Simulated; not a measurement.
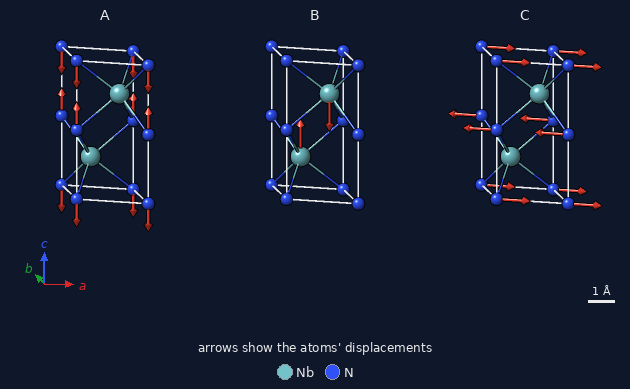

Three optical modes of solid NbN relaxed at 3 GPa at the zone centre, in no order (one member of each degenerate set). The red arrows give the relative displacements of the atoms. The picture is a ball-and-stick view of the cell of the calculation, seen slightly off an axis.

Computed with DFT PBE, scalar-relativistic, plane waves, PAW. Set-up: plane-wave cutoff 420 eV; k-point mesh 18 × 18 × 8; occupations fermi dirac; smearing width 0.15 eV; target pressure 3 GPa; no spin polarisation.

The frequencies depend somewhat on the k-mesh and the smearing.

### Rank the modes by frequency, softest first.

B (335 cm⁻¹), C (473 cm⁻¹), A (645 cm⁻¹). B, B₁g: The N atoms stay at rest; all motion is along c; atoms of one kind move against one another, with no net shift of their sublattice. C, E₂u: The Nb atoms stay at rest; all motion is along a; atoms of one kind move against one another, with no net shift of their sublattice. A, B₂u: The Nb atoms stay at rest; all motion is along c; atoms of one kind move against one another, with no net shift of their sublattice. The crystal is metallic in this run.

Cost: the PBE phonon run behind this took 3.3 min on one thread of Intel Xeon Platinum 8488C (Sapphire Rapids), with a peak memory of 2.1 GiB. Command: `dft run input.yaml --threads 1 --pin off --max-ram 3072MiB --backend cpu --events-out ev --progress --plain --runs-dir out`. The host was shared with other jobs. The program was a development build.
